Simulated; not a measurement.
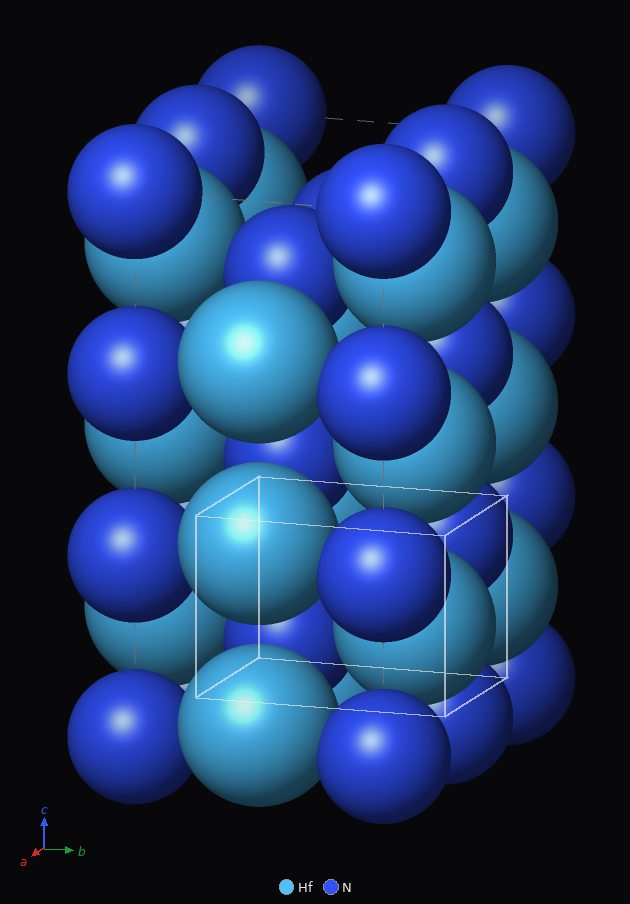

Drawn in the space-filling manner and seen slightly off an axis. Shown are 2×1×3 repeats of the conventional unit cell, one of them outlined in solid lines.

Characterise what is shown.

Chemical formula HfN. The structure has Imm2 (No. 44) symmetry and a body-centred orthorhombic lattice. One cell contains 2 Hf, 2 N, 4 atoms in all.

The starting point was a structure as deposited in the Crystallography Open Database. The cell was then strained or its atoms displaced on purpose. It went into a calculation with the program.

At this level of theory the cell isn't at rest (compressed, at 18 GPa and force components up to 3.0 eV/Å), so its distances can differ from those at equilibrium, the more so the softer the solid.

Run time: the r2SCAN single point behind this (2 atoms in its input) took 2.2 min of wall time on one thread of Arm Neoverse V1, with a peak memory of 1.2 GiB. The host was shared with other jobs. The program was a development build.
